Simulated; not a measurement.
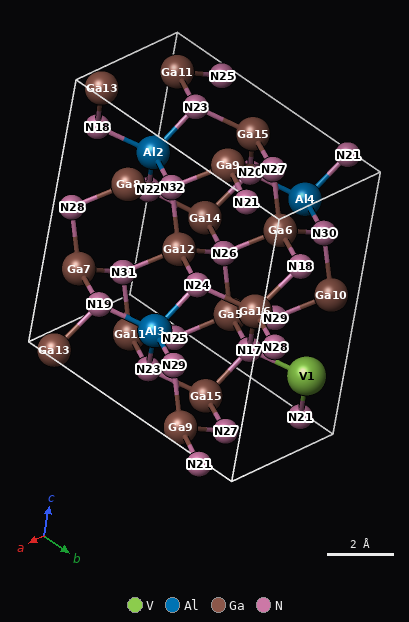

**Figure 1.** The structure of the first run (ball-and-stick view of the cell of the calculation, seen slightly off an axis; atoms are numbered from 1 in the order of the input). An atom can appear more than once, as a periodic image.

# Al3VGa12N16: a changed input and its effect

System: Al3VGa12N16 (defect cell, 32 atoms in the cell, total charge +1).
Method of the first run: DFT PBE, scalar-relativistic, plane waves, PAW, spin-polarised.

The structure derives from a Materials Project entry. Text and figures count atoms from 1; the logs count them from 0 in places.

## Input file, the first run
```yaml
crystal:
  lattice:
    - [-5.189705928, 0.0, -5.5320303147]
    - [-5.1974839524, 0.0, 5.5322870759]
    - [5.1935949402, 6.3908402029, -0.0001283806]
  atoms:
    - { symbol: V, position: [0.2873128126, 0.9551679484, 0.25], spin: 2.0 }
    - { symbol: Al, position: [0.5423213544, 0.2097199817, 0.7519850448] }
    - { symbol: Al, position: [0.7919154999, 0.4586653594, 0.25] }
    - { symbol: Al, position: [0.0403363096, 0.7077349369, 0.7480149552] }
    - { symbol: Ga, position: [0.2079570204, 0.5403508095, 0.25] }
    - { symbol: Ga, position: [0.4579535622, 0.7936021978, 0.7501523767] }
    - { symbol: Ga, position: [0.7094343363, 0.0435203711, 0.25] }
    - { symbol: Ga, position: [0.9578011854, 0.2934498211, 0.7498476233] }
    - { symbol: Ga, position: [0.832057523, 0.6645570773, -0.0019818744] }
    - { symbol: Ga, position: [0.0840393975, 0.9165389517, 0.5019818744] }
    - { symbol: Ga, position: [0.3352501975, 0.1665785462, -0.0005979188] }
    - { symbol: Ga, position: [0.5858481163, 0.417176465, 0.5005979188] }
    - { symbol: Ga, position: [0.9150043679, 0.0837612309, -0.0020843383] }
    - { symbol: Ga, position: [0.1670887062, 0.3358455692, 0.5020843383] }
    - { symbol: Ga, position: [0.4179470103, 0.5816743993, -0.0013021061] }
    - { symbol: Ga, position: [0.6692491164, 0.8329765054, 0.5013021061] }
    - { symbol: "N", position: [0.3986823905, 0.7280650327, 0.25] }
    - { symbol: "N", position: [0.6432355312, 0.9859216161, 0.7486010189] }
    - { symbol: "N", position: [0.8965576779, 0.2367704968, 0.25] }
    - { symbol: "N", position: [0.1446345123, 0.4873205973, 0.7513989811] }
    - { symbol: "N", position: [0.0182285091, 0.8504425659, -0.0098380645] }
    - { symbol: "N", position: [0.2780665735, 0.1102806304, 0.5098380645] }
    - { symbol: "N", position: [0.5307714277, 0.3546332032, 0.0007539549] }
    - { symbol: "N", position: [0.7800174728, 0.6038792484, 0.4992460451] }
    - { symbol: "N", position: [0.1063718762, 0.2720751319, -0.0012158788] }
    - { symbol: "N", position: [0.357587755, 0.5232910108, 0.5012158788] }
    - { symbol: "N", position: [0.6061638785, 0.7732160663, -0.0001317743] }
    - { symbol: "N", position: [0.8562956528, 0.0233478406, 0.5001317743] }
    - { symbol: "N", position: [0.9766373782, 0.6438041419, 0.25] }
    - { symbol: "N", position: [0.2254276418, 0.8921793939, 0.7506647136] }
    - { symbol: "N", position: [0.4798402577, 0.1467401522, 0.25] }
    - { symbol: "N", position: [0.7247629283, 0.3915146803, 0.7493352864] }
  host:
    lattice:
      - [5.1935949402, 0.0, -0.0001283806]
      - [0.0, 3.1954201014, 0.0]
      - [-0.0038890122, 0.0, 5.5321586953]
    atoms:
      - { symbol: Al, position: [0.0005224614, 0.5, 0.6673119596] }
      - { symbol: Ga, position: [0.4991303626, 0.5, 0.3351907156] }
      - { symbol: Ga, position: [0.4991927328, 0.0, 0.8312983425] }
      - { symbol: Ga, position: [0.9998066575, 0.0, 0.1662298079] }
      - { symbol: "N", position: [0.1193080174, 0.5, 0.3411965517] }
      - { symbol: "N", position: [0.1169919226, 0.0, 0.8253068741] }
      - { symbol: "N", position: [0.6201889506, 0.0, 0.1661594755] }
      - { symbol: "N", position: [0.632458905, 0.5, 0.6673072731] }
total_charge: 1
basis:
  ecutwfc: 420
  xc_grid: 2
kpoints:
  mp_grid: { grid: [2, 2, 2], shift: [0.5, 0.5, 0.5] }
hamiltonian:
  xc: pbe
scf:
  occupations: { method: gaussian, width: 0.01 }
output:
  forces: true
  stress: false
  eigenvalues: true
  populations: true
  charged_corrections:
    defect_position: [0.29108279, 0.95839475, 0.25]
    epsilon: [[11.0354, 0.0, -0.0101], [0.0, 9.861, 0.0], [-0.0101, 0.0, 9.8862]]
  write_density: true
  write_potential: true
  elf: true
  volumetric_format: npy
magnetization:
  spin_polarized: true
relax:
  adjacent_minimum: "off"
  f_tol: 0.025
  max_steps: 45
```

Launched with:
```bash
dft run input.yaml --threads 4 --pin off --max-ram 10240MiB --backend cpu --events-out ev --progress --plain --runs-dir out
```

Hardware: 4 threads of Arm Neoverse V2, 24 GiB of memory available, shared host.

## Output, shortened to warnings, some set-up lines, iterations and results (the first run)
```
Basis set: ecut = 420 eV, 7191 PW (Γ), exchange–correlation on 108×108×120 points (8 copies of the dense FFT grid, shifted against one another)
Symmetry: 2 space group operations
k-points: 3 of 8 (time reversal used)
Initial density: superposition of atomic densities (chi_scale 0.1, normalization cell, long waves kept (reshape's long-wave potential 0.10 eV rms))
[...]
SCF iter   1: F=—  HF=-56108.378749 eV  |F-HF|=—  |Δ(HF+E_count)|=         —  Δρ=5.92e-2 (↑5.77e-2 ↓5.92e-2)  dr2=4.57e1  dr2_m=2.59e-1  M=1.000 μB ∫|m|=1.699 μB  β_m=0.30  …
SCF iter   2: F=—  HF=-56098.599591 eV  |F-HF|=—  |Δ(HF+E_count)|=    9.78e0  Δρ=3.41e-2 (↑3.24e-2 ↓3.41e-2)  dr2=1.37e1  dr2_m=1.23e-1  M=1.000 μB ∫|m|=1.712 μB  β_m=0.46  …
SCF iter   3: F=—  HF=-56095.203144 eV  |F-HF|=—  |Δ(HF+E_count)|=    3.40e0  Δρ=1.23e-2 (↑1.19e-2 ↓1.23e-2)  dr2=1.41e0  dr2_m=4.13e-2  M=1.000 μB ∫|m|=1.573 μB  β_m=0.66  …
SCF iter   4: F=—  HF=-56095.042035 eV  |F-HF|=—  |Δ(HF+E_count)|=   1.61e-1  Δρ=3.29e-3 (↑2.30e-3 ↓3.29e-3)  dr2=1.06e-1  dr2_m=4.31e-3  M=1.000 μB ∫|m|=1.412 μB  β_m=0.69  …
SCF iter   5: F=—  HF=-56095.069903 eV  |F-HF|=—  |Δ(HF+E_count)|=         —  Δρ=2.62e-3 (↑2.62e-3 ↓1.31e-3)  dr2=3.06e-2  dr2_m=5.70e-3  M=1.000 μB ∫|m|=1.292 μB  β_m=0.69  …
[... 53 lines ...]
SCF iter   7: F=—  HF=-56095.404929 eV  |F-HF|=—  |Δ(HF+E_count)|=   1.41e-8  Δρ=1.60e-6 (↑1.60e-6 ↓1.02e-6)  dr2=1.82e-8  dr2_m=3.99e-10  M=1.000 μB ∫|m|=1.188 μB  β_m=0.73  …
SCF iter   8: F=—  HF=-56095.404929 eV  |F-HF|=—  |Δ(HF+E_count)|=   1.24e-8  Δρ=5.08e-7 (↑5.08e-7 ↓3.94e-7)  dr2=3.30e-9  dr2_m=1.99e-11  M=1.000 μB ∫|m|=1.188 μB  β_m=0.86  …
SCF iter   9: F=-56095.404929 eV  HF=-56095.404929 eV  |F-HF|=1.82e-8  |Δ(HF+E_count)|=   9.50e-9  Δρ=9.55e-7 (↑9.55e-7 ↓8.36e-7)  dr2=1.92e-8  dr2_m=1.89e-11  M=1.000 μB …
SCF 5 converged in 9 iterations: F = -56095.404929 eV  dr2 = 1.92e-8
relax step   5: F+E_penalty+E_count = -56095.40492868 eV  Δ(F+E_penalty+E_count) = -3.691e-4 eV  max|allowed force component| = 3.609e-3 eV/Å  Δτ_max = 0.0037 Å  (9 SCF …
SCF converged after 9 iterations
Magnetization: 1.0000 μB (129.0000 up, 128.0000 down)
Absolute magnetization: 1.1885 μB (∫|ρ↑−ρ↓|, with the PAW one-centre terms)
Spin contamination: 0.0089 ħ² per cell (⟨S²⟩ above its minimum at these occupations)
Per-site moments (μB) at R_I (Å): [(0.7385563498266721, 0.7861184529229847), (0.002042663140393417, 0.7843689310861055), (6.374643256514943e-5, 0.787607645759133), (0.002042663140393446, 0.7843689310861058), (0.0035953325002518544, 0.802885778145507), (4.4689309686223726e-5, 0.8060166813988595), …
Free energy (F): -56095.404929 eV
Harris-Foulkes:  -56095.404929 eV  (|F-HF|=1.82e-8)
Internal energy: -56095.404929 eV  (E = F + TS)
E sigma→0 (E₀):  -56095.404929 eV
Entropy (-TS):   -0.000000 eV (-0.000 meV/atom)
Fermi energy:    10.773328 eV
--- Per-component energies (eV) ---
  E_band       = -325.602882
  E_kinetic    = 3881.303650
  E_local      = -27386.960439  (includes V_loc(G=0)·N_el)
  E_nonlocal   = 5855.231276
  E_hartree    = 12508.574677
  E_xc         = -2025.871398
  E_vxc        = -2154.700545  (∫ρ·V_xc dr)
  E_paw        = -28469.962632  (= ΣΔE_a)
  E_vpaw       = -5537.631181  (= ΣTr[D̂ρ^β])
  E_aug_tail   = 0.001288  (compensation charges beyond the density's cutoff)
  E_ewald      = -20457.721352
  E_smearing   = -0.000000  (= −TS)
  E_closure    = 0.000000  (closes the sum)
  E_deformation_potential = 17.672092  (in the stress; not in F)
  Σ components = -56095.404929   (vs F -56095.404929, Δ=0.00e0)
--- Forces (eV/Å), atoms counted from 1 ---
[...]
```

For the second run the input was changed thus:
```diff
-    - { symbol: V, position: [0.2873128126, 0.9551679484, 0.25], spin: 2.0 }
+    - { symbol: V, position: [0.2873128126, 0.9551679484, 0.25], spin: 4.0 }
-total_charge: 1
```

How does the second run compare with the first run?

The total energies belong to different systems, so their difference says nothing on which is more stable or more accurate. The gap on the mesh goes from 0.07 to 1.04 eV. The net moment of the cell goes from 1.00 to 2.00 μB. A charged cell is computed with a uniform neutralising background, so its energy and pressure depend on the cell and aren't those of a real crystal. The SCF takes 15 iterations over all geometry steps against 53. On the same kind of shared host the second run took about 0.32 times as long.

## Output, shortened to warnings, some set-up lines, iterations and results (the second run)
```
Warning: where an SCF of this run starts from atoms to list the orders of its open shells, V (site 0, from 0) starts with 3.00 μB on its 3d shell, in the place of the 4.00 μB that the deck gives it: its open shells can hold no more by Hund's first rule. To start from spheres of the given moment, type scf.initial_density.shell_occupations: []
Basis set: ecut = 420 eV, 7191 PW (Γ), exchange–correlation on 108×108×120 points (8 copies of the dense FFT grid, shifted against one another)
Symmetry: 2 space group operations
k-points: 3 of 8 (time reversal used)
Initial density: superposition of atomic densities (chi_scale 0.1, normalization cell, long waves kept (reshape's long-wave potential 0.10 eV rms))
[...]
SCF iter   1: F=—  HF=-56095.801666 eV  |F-HF|=—  |Δ(HF+E_count)|=         —  Δρ=5.65e-2 (↑5.49e-2 ↓5.65e-2)  dr2=4.44e1  dr2_m=4.85e-1  M=2.000 μB ∫|m|=2.459 μB  β_m=0.30  …
SCF iter   2: F=—  HF=-56087.202332 eV  |F-HF|=—  |Δ(HF+E_count)|=    8.60e0  Δρ=3.29e-2 (↑3.15e-2 ↓3.29e-2)  dr2=1.36e1  dr2_m=2.71e-1  M=2.000 μB ∫|m|=2.440 μB  β_m=0.47  …
SCF iter   3: F=—  HF=-56084.535254 eV  |F-HF|=—  |Δ(HF+E_count)|=    2.67e0  Δρ=1.21e-2 (↑1.21e-2 ↓1.20e-2)  dr2=1.24e0  dr2_m=8.02e-2  M=2.000 μB ∫|m|=2.339 μB  β_m=0.68  …
SCF iter   4: F=—  HF=-56084.476838 eV  |F-HF|=—  |Δ(HF+E_count)|=   5.84e-2  Δρ=2.46e-3 (↑1.89e-3 ↓2.46e-3)  dr2=6.42e-2  dr2_m=1.82e-3  M=2.000 μB ∫|m|=2.246 μB  β_m=0.68  …
SCF iter   5: F=—  HF=-56084.489931 eV  |F-HF|=—  |Δ(HF+E_count)|=         —  Δρ=1.78e-3 (↑1.78e-3 ↓1.15e-3)  dr2=1.96e-2  dr2_m=1.51e-3  M=2.000 μB ∫|m|=2.209 μB  β_m=0.68  …
[... 9 lines ...]
SCF iter   2: F=—  HF=-56084.500436 eV  |F-HF|=—  |Δ(HF+E_count)|=   3.55e-7  Δρ=2.68e-6 (↑2.30e-6 ↓2.68e-6)  dr2=9.74e-8  dr2_m=1.86e-9  M=2.000 μB ∫|m|=2.193 μB  β_m=0.55  …
SCF iter   3: F=—  HF=-56084.500436 eV  |F-HF|=—  |Δ(HF+E_count)|=   1.36e-7  Δρ=1.70e-6 (↑1.54e-6 ↓1.70e-6)  dr2=6.12e-8  dr2_m=6.69e-10  M=2.000 μB ∫|m|=2.193 μB  β_m=0.77  …
SCF iter   4: F=-56084.500436 eV  HF=-56084.500436 eV  |F-HF|=6.90e-8  |Δ(HF+E_count)|=   1.21e-7  Δρ=1.53e-6 (↑1.43e-6 ↓1.53e-6)  dr2=7.51e-8  dr2_m=1.40e-10  M=2.000 μB …
SCF 2 converged in 4 iterations: F = -56084.500436 eV  dr2 = 7.51e-8
relax step   2: F+E_penalty+E_count = -56084.50043632 eV  Δ(F+E_penalty+E_count) = -2.618e-6 eV  max|allowed force component| = 3.777e-3 eV/Å  Δτ_max = 0.0000 Å  (4 SCF …
SCF converged after 4 iterations
Magnetization: 2.0000 μB (130.0000 up, 128.0000 down)
Absolute magnetization: 2.1897 μB (∫|ρ↑−ρ↓|, with the PAW one-centre terms)
Spin contamination: 0.0122 ħ² per cell (⟨S²⟩ above its minimum at these occupations)
Per-site moments (μB) at R_I (Å): [(1.4110420850394993, 0.8113909673773502), (0.0019601401623627343, 0.7842051640434885), (4.64115765334321e-5, 0.7865367165576475), (0.0019601401623627088, 0.7842051640434888), (0.003193372266321509, 0.8050057948354544), (0.0001316919813698279, 0.8057538140638524), …
Free energy (F): -56084.500436 eV
Harris-Foulkes:  -56084.500436 eV  (|F-HF|=6.90e-8)
Internal energy: -56084.500436 eV  (E = F + TS)
E sigma→0 (E₀):  -56084.500436 eV
Fermi energy:    11.644876 eV
--- Per-component energies (eV) ---
  E_band       = -303.691136
  E_kinetic    = 3899.867054
  E_local      = -27363.677387  (includes V_loc(G=0)·N_el)
  E_nonlocal   = 5861.454587
  E_hartree    = 12503.837836
  E_xc         = -2037.021508
  E_vxc        = -2169.149328  (∫ρ·V_xc dr)
  E_paw        = -28472.371624  (= ΣΔE_a)
  E_vpaw       = -5539.867599  (= ΣTr[D̂ρ^β])
  E_aug_tail   = 0.001356  (compensation charges beyond the density's cutoff)
  E_ewald      = -20476.590750
  E_smearing   = -0.000000  (= −TS)
  E_closure    = -0.000000  (closes the sum)
  Σ components = -56084.500436   (vs F -56084.500436, Δ=0.00e0)
--- Forces (eV/Å), atoms counted from 1 ---
  atom   1  V     -0.00377703    -0.00000000    -0.00204936
  atom   2  Al    -0.00066921     0.00255583    -0.00048411
[...]
```

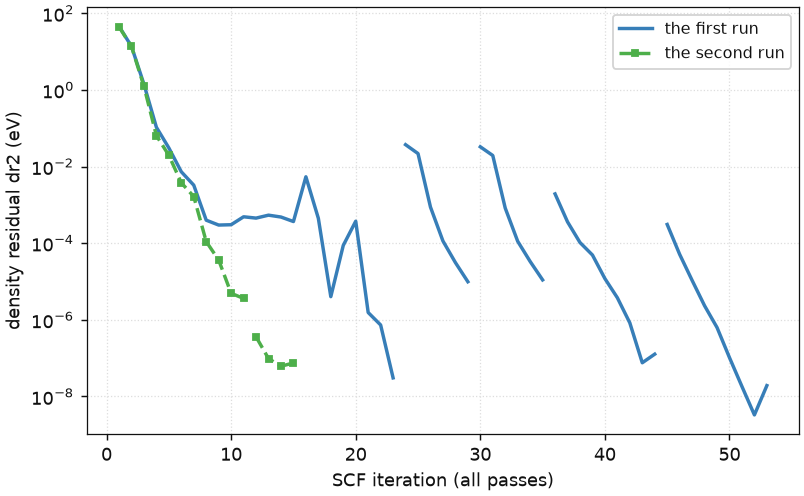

**Figure 2.** Convergence of the two runs: density residual dr2 against the SCF iteration. A break in a curve parts two SCF passes. The first run takes 53 iterations in all, and the second run takes 15.

## The two runs side by side

```tsv
quantity	the first run	the second run
outcome	converged	converged
free energy per atom (eV)	−1752.9814	−1752.6406
gap on the mesh (eV)	0.07	1.04
net moment of the cell (μB)	1.00	2.00
absolute moment of the cell (μB)	1.19	2.19
largest force (eV/Å)	0.004	0.004
SCF iterations	53	15
irreducible k-points	3	3
wall time (shared host)	1.9 min	37 s
```

For both runs: Semilocal DFT without U tends to delocalise the d electrons of such compounds and to underestimate the gap. For the first run: The cell is charged and computed with a neutralising background, so its energy and pressure depend on the cell and aren't those of a real crystal. The mesh needn't hold the band edges, so the true gap of this method can differ. The k-point mesh may be coarse for a cell of this size, so the results may not be converged.
